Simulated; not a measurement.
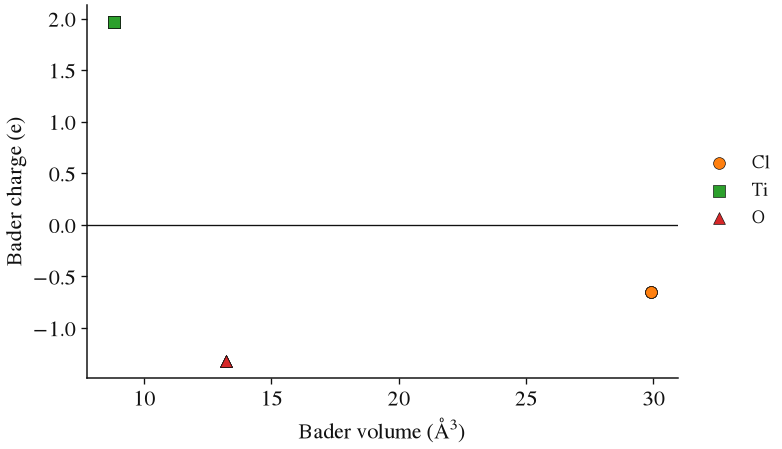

Write a caption with the findings.

Bader charges of the atoms (positive: electrons lost), against the volumes of their basins. System: TiClO, space group Pmmn (No. 59), 12 atoms in the cell. Level of theory: DFT with r2SCAN, PAW plane waves, spin-polarised, 5×5×2 k mesh, 500 eV cutoff.

The Bader charges are Ti +1.97 e, Cl −0.65 e and O −1.32 e. Summed over the cell, Ti gives up most (7.9 e) and O takes most (5.3 e). Cl has the largest basins, 29.9 Å³ on average, and Ti the smallest, 8.8 Å³.

Run time: the run behind this (12 atoms in its input) took 1.7 min (wall time) on 2 threads (processor not recorded). The program was a development build.
